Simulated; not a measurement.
**What a change does: geometry relaxation on Ti2AlC**

System: Ti2AlC (P6₃/mmc, 8 atoms in the cell).
Method of the first run: DFT PBE, scalar-relativistic, plane waves, PAW, no spin polarisation.

The structure derives from a Materials Project entry. Text and figures count atoms from 1; the logs count them from 0 in places.

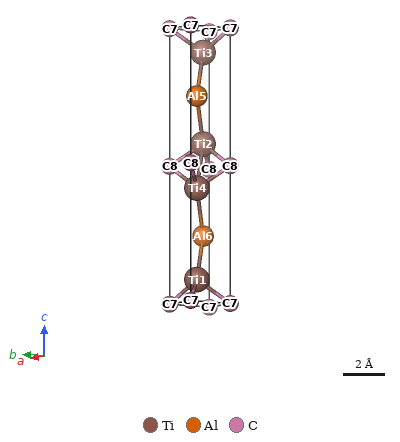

Fig. 1: The starting structure (ball-and-stick view of the cell of the calculation, seen at an oblique angle; atoms are numbered from 1 in the order of the input).

Input file, the first run:
```yaml
crystal:
  lattice:
    - [3.0574483753, 0.0, 0.0]
    - [-1.5287241876, 2.6478279638, 0.0]
    - [0.0, 0.0, 13.68598019]
  atoms:
    - { symbol: Ti, position: [0.33333333, 0.66666667, 0.08401311] }
    - { symbol: Ti, position: [0.66666667, 0.33333333, 0.58401311] }
    - { symbol: Ti, position: [0.66666667, 0.33333333, 0.91598689] }
    - { symbol: Ti, position: [0.33333333, 0.66666667, 0.41598689] }
    - { symbol: Al, position: [0.33333333, 0.66666667, 0.75] }
    - { symbol: Al, position: [0.66666667, 0.33333333, 0.25] }
    - { symbol: C, position: [0.0, 0.0, 0.0] }
    - { symbol: C, position: [0.0, 0.0, 0.5] }
basis:
  ecutwfc: 420
kpoints:
  mp_grid: { grid: [12, 12, 4] }
hamiltonian:
  xc: pbe
scf:
  occupations: { method: gaussian, width: 0.1 }
output:
  forces: true
  stress: true
  eigenvalues: true
relax:
  adjacent_minimum: "off"
  f_tol: 0.01
  max_steps: 80
  cell: { stress_tol: 0.05 }
```

Command:
```bash
dft run input.yaml --threads 4 --pin off --max-ram 9216MiB --backend cpu --events-out ev --progress --plain --runs-dir out
```

Hardware: 4 threads of Arm Neoverse V1, 24 GiB of memory available, shared host.

Output, shortened to warnings, some set-up lines, iterations and results (the first run):
```
Basis set: ecut = 420 eV, 2157 PW (Γ), exchange–correlation on 48×48×192 points (8 copies of the dense FFT grid, shifted against one another)
Symmetry: 24 space group operations
k-points: 57 of 576
Initial density: superposition of atomic densities (neutral atoms: chi_scale 0, normalization atom), corrected by the library's trained network
[...]
SCF iter   1: F=—  HF=-11581.283018 eV  |F-HF|=—  |Δ(HF+E_count)|=         —  Δρ=4.14e-3  dr2=2.13e-2  ethr=1.77e-3  ⟨swp⟩=5.7  Hψ=9140  notcnv=0
SCF iter   2: F=—  HF=-11581.278665 eV  |F-HF|=—  |Δ(HF+E_count)|=   4.35e-3  Δρ=1.65e-3  dr2=3.89e-3  ethr=3.44e-5  ⟨swp⟩=2.1  Hψ=3099  notcnv=0
SCF iter   3: F=—  HF=-11581.278048 eV  |F-HF|=—  |Δ(HF+E_count)|=   6.17e-4  Δρ=5.80e-4  dr2=7.08e-4  ethr=6.28e-6  ⟨swp⟩=2.0  Hψ=2348  notcnv=0
SCF iter   4: F=—  HF=-11581.277941 eV  |F-HF|=—  |Δ(HF+E_count)|=   1.07e-4  Δρ=1.21e-4  dr2=2.69e-5  ethr=1.14e-6  ⟨swp⟩=2.0  Hψ=2669  notcnv=0
SCF iter   5: F=—  HF=-11581.277886 eV  |F-HF|=—  |Δ(HF+E_count)|=   5.42e-5  Δρ=2.63e-5  dr2=8.08e-7  ethr=4.35e-8  ⟨swp⟩=2.0  Hψ=2835  notcnv=0
[... 36 lines ...]
SCF iter   7: F=-11581.284524 eV  HF=-11581.284524 eV  |F-HF|=1.82e-12  |Δ(HF+E_count)|=    0.00e0  Δρ=6.74e-9  dr2=9.21e-14  ethr=1.00e-12  ⟨swp⟩=1.0  Hψ=2223  notcnv=0
SCF iter   8: F=-11581.284524 eV  HF=-11581.284524 eV  |F-HF|=0.00e0  |Δ(HF+E_count)|=  3.64e-12  Δρ=1.48e-9  dr2=5.51e-15  ethr=1.00e-12  ⟨swp⟩=1.0  Hψ=2223  notcnv=0
SCF iter   9: F=-11581.284524 eV  HF=-11581.284524 eV  |F-HF|=3.64e-12  |Δ(HF+E_count)|=  3.64e-12  Δρ=9.14e-10  dr2=1.72e-15  ethr=1.00e-12  ⟨swp⟩=1.1  Hψ=4707  notcnv=0
SCF 5 converged in 9 iterations: F = -11581.284524 eV  dr2 = 1.72e-15
relax step   5: F+E_penalty+E_count = -11581.28452425 eV  Δ(F+E_penalty+E_count) = -8.784e-4 eV  max|allowed force component| = 1.051e-3 eV/Å  Δτ_max = 0.0000 Å  P = +0.019 …
basis re-selected at this cell: Δ(F+E_penalty+E_count) = -8.784e-4 eV, ΔP = +0.009 GPa vs the last step (what re-selecting the basis moved, of the pressure what is left beyond the Pulay correction that the steps carried, after the strain that the cell walked since its last selection, with what the …
SCF converged after 9 iterations
Free energy (F): -11581.284524 eV
Harris-Foulkes:  -11581.284524 eV  (|F-HF|=3.64e-12)
Internal energy: -11581.272033 eV  (E = F + TS)
E sigma→0 (E₀):  -11581.278279 eV
Entropy (-TS):   -0.012491 eV (-1.561 meV/atom)
Fermi energy:    11.403902 eV
--- Per-component energies (eV) ---
  E_band       = -640.591711
  E_kinetic    = 1315.715456
  E_local      = -5588.567665  (includes V_loc(G=0)·N_el)
  E_nonlocal   = 100.483398
  E_hartree    = 2450.980066
  E_xc         = -569.518630
  E_vxc        = -670.383365  (∫ρ·V_xc dr)
  E_paw        = -5320.712215  (= ΣΔE_a)
  E_vpaw       = -699.800193  (= ΣTr[D̂ρ^β])
  E_aug_tail   = 0.000527  (compensation charges beyond the density's cutoff)
  E_ewald      = -3969.652970
  E_smearing   = -0.012491  (= −TS)
  E_closure    = -0.000000  (closes the sum)
  Σ components = -11581.284524   (vs F -11581.284524, Δ=0.00e0)
--- Forces (eV/Å), atoms counted from 1 ---
  atom   1  Ti    -0.00000000     0.00000000     0.00105108
  atom   2  Ti     0.00000000    -0.00000000     0.00105108
  atom   3  Ti     0.00000000    -0.00000000    -0.00105108
  atom   4  Ti    -0.00000000     0.00000000    -0.00105108
  atom   5  Al    -0.00000000     0.00000000     0.00000000
  atom   6  Al     0.00000000    -0.00000000     0.00000000
  atom   7  C      0.00000000     0.00000000     0.00000000
  atom   8  C     -0.00000000    -0.00000000     0.00000000
  max |Σ_I F_I| component: 3.70e-17 eV/Å
--- Stress (GPa, compression-positive) ---
        0.018857       0.000000       0.000000
        0.000000       0.018857       0.000000
        0.000000       0.000000       0.017926
  P = ⅓ Tr σ = 0.0185 GPa (0.185 kbar)
--- Relaxed structure (4 steps of the walk, 3 accepted, 1 SCFs on fresh bases) ---
  F+E_penalty+E_count = -11581.28452425 eV   max|allowed force component| = 1.051e-3 eV/Å   (the final SCF, on the basis selected at the relaxed cell)
  cell:  # Å, volume = 111.9132 Å³
    - [3.0663315638564304, -2.895137841203758e-11, 0.0]
[...]
```

For the second run the input was changed thus:
```diff
-  ecutwfc: 420
+  ecutwfc: "22.0 Ry"
+  dispersion: d3bj
```

How does the second run compare with the first run?

The total energies belong to different models, so their difference says nothing on which is more stable or more accurate. The volume per atom goes from 13.99 to 13.50 Å³. The SCF takes 82 iterations over all geometry steps against 36. On the same kind of shared host the second run took about 1.5 times as long.

Output, shortened to warnings, some set-up lines, iterations and results (the second run):
```
Warning: basis.ecutwfc = 299.325248705868 eV is below the records' recommended 420 eV, and the density's cutoff is lower with it unless basis.ecutrho_ratio is high enough to keep the records' density cutoff: compare with a run at a higher cutoff
Basis set: ecut = 299.325248705868 eV, 1353 PW (Γ), exchange–correlation on 36×36×160 points (8 copies of the dense FFT grid, shifted against one another)
Symmetry: 24 space group operations
k-points: 57 of 576
Initial density: superposition of atomic densities (neutral atoms: chi_scale 0, normalization atom), corrected by the library's trained network
[...]
SCF iter   1: F=—  HF=-11583.860276 eV  |F-HF|=—  |Δ(HF+E_count)|=         —  Δρ=7.20e-3  dr2=3.47e-2  ethr=1.77e-3  ⟨swp⟩=5.7  Hψ=9124  notcnv=0
SCF iter   2: F=—  HF=-11583.849605 eV  |F-HF|=—  |Δ(HF+E_count)|=   1.07e-2  Δρ=3.00e-3  dr2=4.46e-3  ethr=5.59e-5  ⟨swp⟩=2.6  Hψ=4642  notcnv=0  defer=128
SCF iter   3: F=—  HF=-11583.851090 eV  |F-HF|=—  |Δ(HF+E_count)|=   1.48e-3  Δρ=1.03e-3  dr2=5.88e-4  ethr=7.19e-6  ⟨swp⟩=2.1  Hψ=3014  notcnv=0  defer=128
SCF iter   4: F=—  HF=-11583.851276 eV  |F-HF|=—  |Δ(HF+E_count)|=   1.86e-4  Δρ=2.36e-4  dr2=6.74e-5  ethr=9.48e-7  ⟨swp⟩=2.2  Hψ=2795  notcnv=0  defer=128
SCF iter   5: F=—  HF=-11583.851647 eV  |F-HF|=—  |Δ(HF+E_count)|=   3.71e-4  Δρ=5.12e-5  dr2=7.70e-6  ethr=1.09e-7  ⟨swp⟩=2.1  Hψ=2786  notcnv=0  defer=128
[... 98 lines ...]
SCF iter   4: F=—  HF=-11583.885579 eV  |F-HF|=—  |Δ(HF+E_count)|=  4.73e-10  Δρ=3.90e-7  dr2=3.68e-10  ethr=6.18e-12  ⟨swp⟩=2.2  Hψ=2749  notcnv=0
SCF iter   5: F=-11583.885579 eV  HF=-11583.885579 eV  |F-HF|=2.55e-11  |Δ(HF+E_count)|=  2.55e-11  Δρ=1.25e-7  dr2=3.14e-11  ethr=1.00e-12  ⟨swp⟩=1.6  Hψ=2414  notcnv=0
SCF iter   6: F=-11583.885579 eV  HF=-11583.885579 eV  |F-HF|=3.64e-12  |Δ(HF+E_count)|=  3.64e-12  Δρ=4.64e-8  dr2=5.18e-12  ethr=1.00e-12  ⟨swp⟩=2.9  Hψ=5880  notcnv=0
SCF 13 converged in 6 iterations: F = -11583.885579 eV  dr2 = 5.18e-12
relax step  13: F+E_penalty+E_count = -11583.88557862 eV  Δ(F+E_penalty+E_count) = +1.571e-3 eV  max|allowed force component| = 8.467e-6 eV/Å  Δτ_max = 0.0000 Å  P = -0.003 …
basis re-selected at this cell: Δ(F+E_penalty+E_count) = +1.571e-3 eV, ΔP = -0.003 GPa vs the last step (what re-selecting the basis moved, of the pressure what is left beyond the Pulay correction that the steps carried, after the strain that the cell walked since its last selection, with what the …
SCF converged after 6 iterations
Free energy (F): -11583.885579 eV
Harris-Foulkes:  -11583.885579 eV  (|F-HF|=3.64e-12)
Internal energy: -11583.870928 eV  (E = F + TS)
E sigma→0 (E₀):  -11583.878253 eV
Entropy (-TS):   -0.014651 eV (-1.831 meV/atom)
Fermi energy:    11.873428 eV
--- Per-component energies (eV) ---
  E_band       = -611.094679
  E_kinetic    = 1325.574819
  E_local      = -5426.657097  (includes V_loc(G=0)·N_el)
  E_nonlocal   = 100.064396
  E_hartree    = 2384.969821
  E_xc         = -572.388259
  E_vxc        = -674.184481  (∫ρ·V_xc dr)
  E_paw        = -5322.999077  (= ΣΔE_a)
  E_vpaw       = -705.834209  (= ΣTr[D̂ρ^β])
  E_aug_tail   = 0.002348  (compensation charges beyond the density's cutoff)
  E_ewald      = -4068.844376
  E_disp       = -3.593504  (pairwise vdW)
  E_smearing   = -0.014651  (= −TS)
  E_closure    = -0.000000  (closes the sum)
  Σ components = -11583.885579   (vs F -11583.885579, Δ=0.00e0)
--- Forces (eV/Å), atoms counted from 1 ---
  atom   1  Ti     0.00000000    -0.00000000    -0.00000847
  atom   2  Ti    -0.00000000     0.00000000    -0.00000847
  atom   3  Ti    -0.00000000     0.00000000     0.00000847
  atom   4  Ti     0.00000000    -0.00000000     0.00000847
  atom   5  Al     0.00000000    -0.00000000     0.00000000
  atom   6  Al     0.00000000    -0.00000000     0.00000000
  atom   7  C      0.00000000     0.00000000    -0.00000000
  atom   8  C      0.00000000    -0.00000000     0.00000000
  max |Σ_I F_I| component: 1.73e-17 eV/Å
--- Stress (GPa, compression-positive) ---
       -0.000256       0.000000       0.000000
        0.000000      -0.000256       0.000000
        0.000000       0.000000      -0.009910
  P = ⅓ Tr σ = -0.0035 GPa (-0.035 kbar)
--- Relaxed structure (9 steps of the walk, 8 accepted, 4 SCFs on fresh bases) ---
  F+E_penalty+E_count = -11583.88557862 eV   max|allowed force component| = 8.467e-6 eV/Å   (the final SCF, on the basis selected at the relaxed cell)
  cell:  # Å, volume = 108.0315 Å³
[...]
```

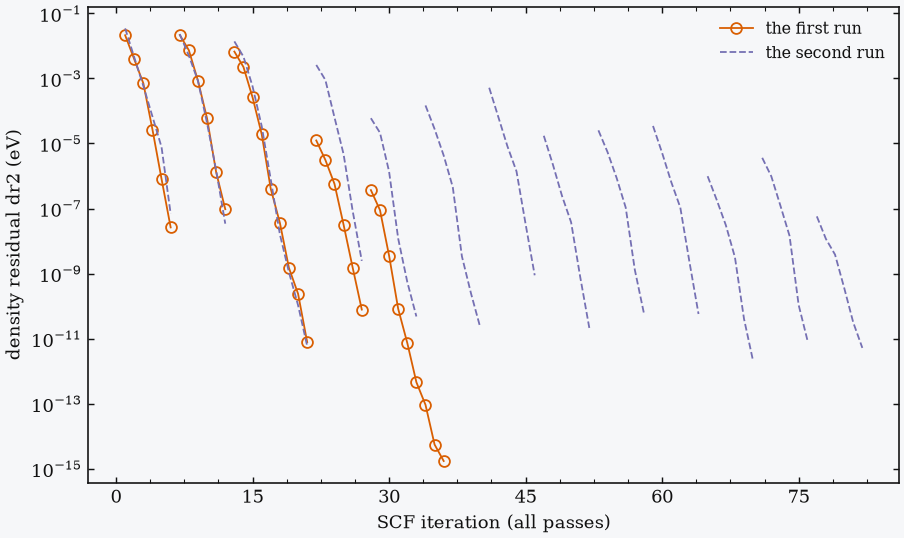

Fig. 2: Convergence of the two runs: density residual dr2 against the SCF iteration. A break in a curve parts two SCF passes. The first run takes 36 iterations in all, and the second run takes 82.

The two runs side by side:

| quantity | the first run | the second run |
| --- | --- | --- |
| outcome | converged | converged |
| free energy per atom (eV) | −1447.6606 | −1447.9857 |
| energy per atom, smearing taken to zero (eV) | −1447.6598 | −1447.9848 |
| gap on the mesh (eV) | 0.00 | 0.00 |
| pressure (GPa) | 0.02 | 0.00 |
| volume per atom (Å³) | 13.99 | 13.50 |
| largest force (eV/Å) | 0.001 | 0.000 |
| SCF iterations | 36 | 82 |
| irreducible k-points | 57 | 57 |
| wall time (shared host) | 25 s | 37 s |

For the second run: These settings are looser than, or depart from, a standard set-up, so the numbers are not reference values for this system. Warnings: the cutoff is below the recommended one.
